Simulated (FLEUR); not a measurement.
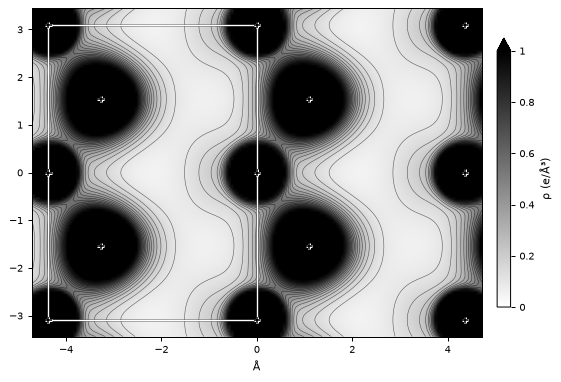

The electron density on a plane through atoms (crosses mark nuclei in the plane).

Theory: Kohn-Sham DFT of a periodic cell, PBEsol, all-electron in FLEUR MaX-R8.1 (later development tree).

Candidates:
A. AlAs, a = 5.66 Å, b = 5.66 Å, c = 5.66 Å, α = 90.00°, β = 90.00°, γ = 90.00°. Space group F-43m.
B. AlN, a = 4.37 Å, b = 4.37 Å, c = 4.37 Å, α = 90.00°, β = 90.00°, γ = 90.00°. Space group F-43m; a cell that goes back to a database of computed crystals (as listed there, or changed since), not necessarily the ambient phase.

Which candidate gave the map?

Answer. Candidate B: AlN on the (110) plane of the conventional cell, which holds Al and N. Al–N (1.89 Å): ρ is about 0.7 e/Å³ halfway.

Timing: of two timed runs behind this (PBEsol single point; inputs of 2 atoms), the shorter needed 98 s of wall time and the longer 2.5 min, on one thread of Arm Neoverse V1 or Arm Neoverse V2. The hosts were shared with other jobs.
